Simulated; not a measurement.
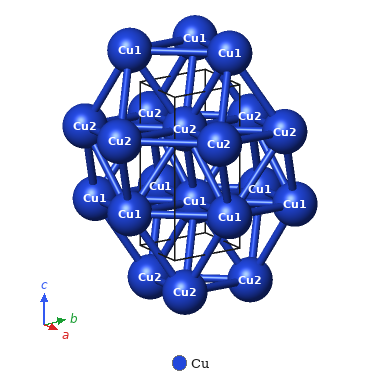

The system is Cu (P6_3/mmc, No. 194; 2 atoms in the cell); the picture shows the reference structure. The energy is mapped over volume and the cell's shape. First axis: volume per atom. Second axis: c/a of the conventional cell. Nothing is relaxed (symmetry fixes all fractional coordinates). The grid has 7 × 7 points. Points are written as (first, second). Energies are in meV/atom, from the lowest grid point. The calculation used DFT PBEsol, scalar-relativistic, plane waves, PAW. Settings: cutoff 520 eV, k-mesh 24×24×12 in the order of the run's cell vectors, gaussian smearing 0.15 eV, no spin polarisation.

Its coordinates:

```
CELL_PARAMETERS angstrom
2.52044 0.00000 0.00000
-1.26022 2.18276 0.00000
0.00000 0.00000 4.11611
ATOMIC_POSITIONS crystal
Cu 0.33333 0.66667 0.25000
Cu 0.66667 0.33333 0.75000
```

Range: volume per atom from 9.96 to 12.68 Å³; c/a of the conventional cell from 1.448 to 1.842.

**Predict the map.**

The lowest grid point is at (11.32 Å³, 1.633). It is the only kind of minimum in the scanned range. The highest grid point, (9.96 Å³, 1.842), lies 204 meV/atom above the lowest. Round the minimum the two coordinates are nearly uncoupled.

| c/a of the conventional cell ↓, volume per atom → | 9.96 | 10.42 | 10.87 | 11.32 | 11.78 | 12.23 | 12.68 |
| --- | --- | --- | --- | --- | --- | --- | --- |
| 1.842 | 204 | 128 | 84 | 65 | 66 | 82 | 111 |
| 1.770 | 150 | 80 | 42 | 28 | 33 | 54 | 86 |
| 1.700 | 118 | 52 | 17 | 6 | 14 | 37 | 72 |
| 1.633 | 109 | 44 | 10 | 0 | 9 | 32 | 68 |
| 1.569 | 122 | 55 | 20 | 9 | 17 | 40 | 74 |
| 1.507 | 154 | 84 | 46 | 32 | 37 | 58 | 90 |
| 1.448 | 203 | 127 | 84 | 66 | 67 | 85 | 114 |

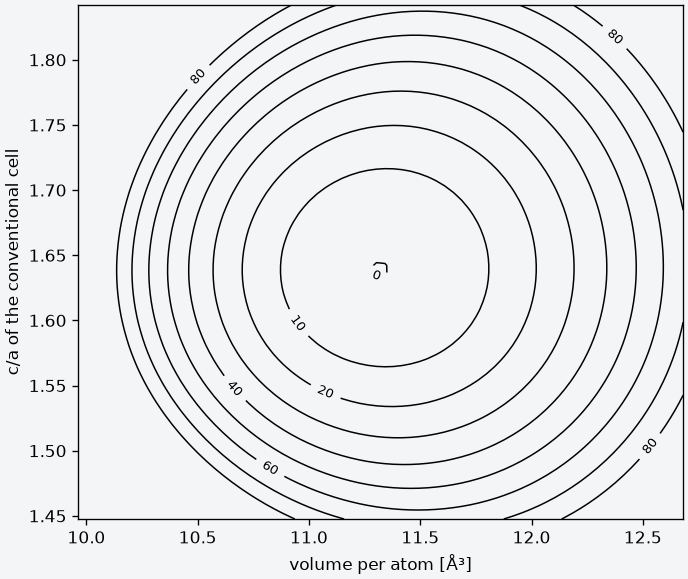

The picture shows contour lines labelled in meV/atom (none above 80). Between grid points the surface is interpolated.

The whole map (49 points run) took 20 min on 1 thread of Arm Neoverse N1, with other jobs on the host.
